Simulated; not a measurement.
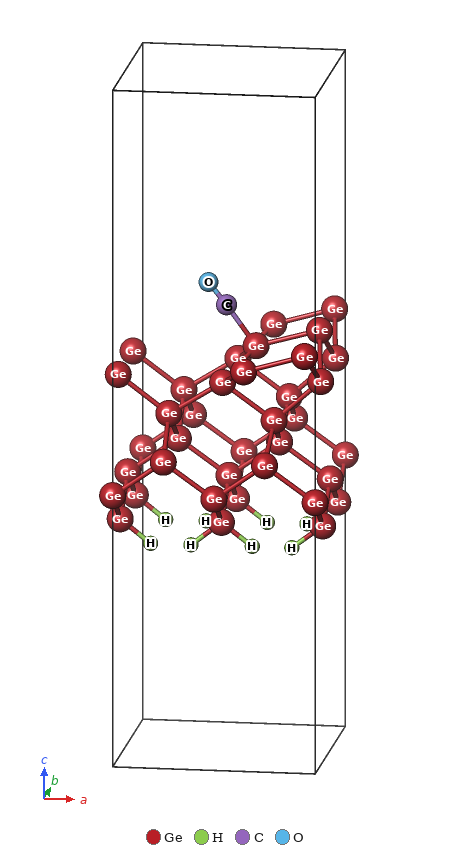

The crystal in a ball-and-stick representation, seen from the side at a slight tilt. One simulation cell is outlined, and atoms on its boundary appear in each equivalent place.

Ge24H8CO, a = 8.06 Å, b = 8.06 Å, c = 27.41 Å, α = 90.00°, β = 90.00°, γ = 90.00°.

Run with DFT PBE+D3(BJ), scalar-relativistic, plane waves, PAW and these settings: a cutoff energy of 420 eV, 3×3×1 k-points, Gaussian smearing of 0.1 eV, no spin polarisation.

**Classify it as metallic or gapped, with the value.**

A semiconductor at this level, with a gap of 0.27 eV on the k-mesh (the true edges may lie between mesh points, so the gap can be somewhat smaller).

The model was built from a structure based on an entry of the Crystallography Open Database, from which, or from its relaxed cell, a slab was cut and an adsorbate added. The atoms were relaxed in a fixed cell with DFT PBE+D3(BJ), scalar-relativistic, plane waves, PAW, but for twelve held in place.

Cost: the PBE+D3(BJ) relaxation behind this (34 atoms in its input) took 12 min on 8 threads of Intel Xeon Platinum 8488C (Sapphire Rapids), with a peak memory of 6 GiB. The host was shared, so the time is rough. The program was a development build.
